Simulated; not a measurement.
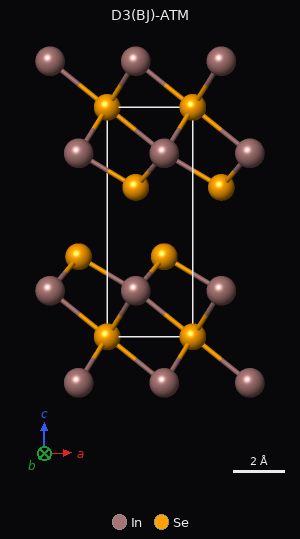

Solid In$_{2}$Se$_{3}$ (set up in P-1), relaxed (cell and atoms) with several dispersion corrections. The picture shows the result with D3(BJ)-ATM. Style: ball-and-stick. Shown: the cell of the calculation, reduced to other axes, along the b axis. Lengths and directions refer to the drawn axes.

Computed with an electronic-structure code: PBEsol, built-in PAW. (plane-wave cutoff 420 eV; k-point mesh 8 × 8 × 3; occupations fermi-dirac; smearing width 0.05 eV; no spin polarisation; cell and atoms relaxed; force threshold 0.01 eV/Å)

```tsv
dispersion correction	volume (Å³/atom)	a (Å)	c (Å)
D3(BJ)-ATM	24.088	3.913	9.084
none	?	?	?
D4	24.453	3.923	9.172
D3(BJ)	23.914	3.908	9.040
```

Q: Estimate the missing row from the others, and compare with the calculation.

A: With none the volume is the largest of the series, above D4 (24.453). The calculation gives 25.622 Å³/atom (a = 3.949 Å, c = 9.488 Å). In order of volume: D3(BJ) < D3(BJ)-ATM < D4 < none; the spread is 7.1 %.

Whether another phase lies lower wasn't checked.

Limits of the set-up: without a dispersion correction the spacing of layers or molecules that only dispersion holds together is unreliable.

Run times: 4 timed runs behind this (inputs of 5 atoms) needed 2 to 3 min of wall time each, on 2 threads of Intel Xeon Platinum 8259CL (Skylake/Cascade Lake). Of these: PBEsol+D3(BJ) cell relaxation, 2 min; PBEsol+D4 cell relaxation, 2.5 min; PBEsol cell relaxation, 3 min. Each time covers all that its run computed. The hosts were shared, and the program was a development build.
